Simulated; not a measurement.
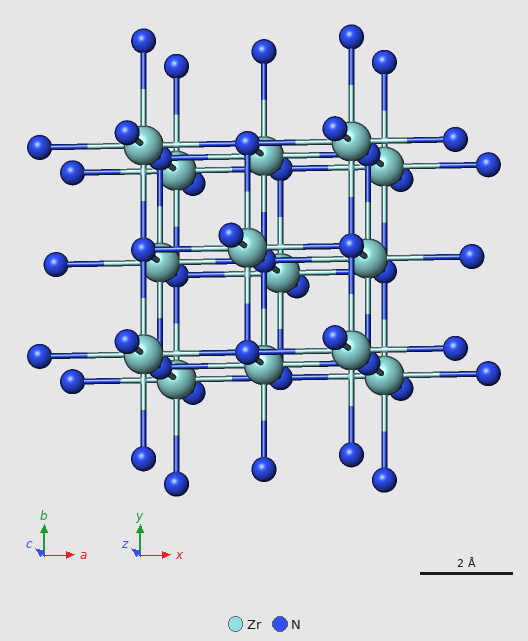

A crystal of ZrN (Fm-3m): the cell is strained in shear in the xy plane, with the atoms kept at their fractional coordinates. x, y and z are the Cartesian axes of the input. The picture shows the reference cell. Style: ball-and-stick. Shown: the conventional cell (4 times the calculation's cell), along the c axis, with a slight tilt. Lengths and directions refer to the drawn axes.

Theory: DFT PBE, scalar-relativistic, plane waves, PAW. (plane-wave cutoff 420 eV; k-point mesh 22 × 22 × 22; occupations gaussian; smearing width 0.15 eV; no spin polarisation). Energies (free energies at the smearing named) are counted from the relaxed crystal.

```xyz
2
Lattice="0.0000 2.2973 2.2973 2.2973 0.0000 2.2973 2.2973 2.2973 0.0000" Properties=species:S:1:pos:R:3 pbc="T T T"
Zr    0.0000    2.2973    2.2973
N     2.2973    2.2973    2.2973
```

**What energies does the calculation give (the strain: −0.0600, −0.0450, −0.0300, −0.0150, 0.0000, 0.0075, 0.0150, 0.0225, 0.0300, 0.0375, 0.0450, 0.0525, 0.0600)?**

```tsv
engineering shear strain	energy change (meV/atom)
−0.0600	16.5
−0.0450	9.3
−0.0300	4.1
−0.0150	1.0
0.0000	0.0
0.0075	0.3
0.0150	1.0
0.0225	2.3
0.0300	4.1
0.0375	6.4
0.0450	9.3
0.0525	12.6
0.0600	16.5
```

Points that are alike by symmetry were computed once.

Of the computed points the lowest is at the strain 0.00, 0.0 meV/atom. The curvature at zero strain, (1/V) d²E/dε², is about 120 GPa; it is C₆₆ with clamped ions. The distortion takes the space group from Fm-3m to Immm. At the strain −0.06 the cell of the drawing goes a 4.595 → 4.597 Å, b 4.595 → 4.597 Å, γ 90.0° → 93.4°.

Run times: 9 of the runs behind this (PBE single point; inputs of 2 atoms) took 3.7 to 25 s of wall time each (median 19 s), on 1 to 2 threads of AMD EPYC 7R13 (Zen 3) or Intel Xeon at 2.7 GHz. Launch command of the longest: `dft run input.yaml --threads 1 --pin off --max-ram 2560MiB --backend cpu --events-out ev --progress --plain --runs-dir out`. The hosts were shared, and the program was a development build.
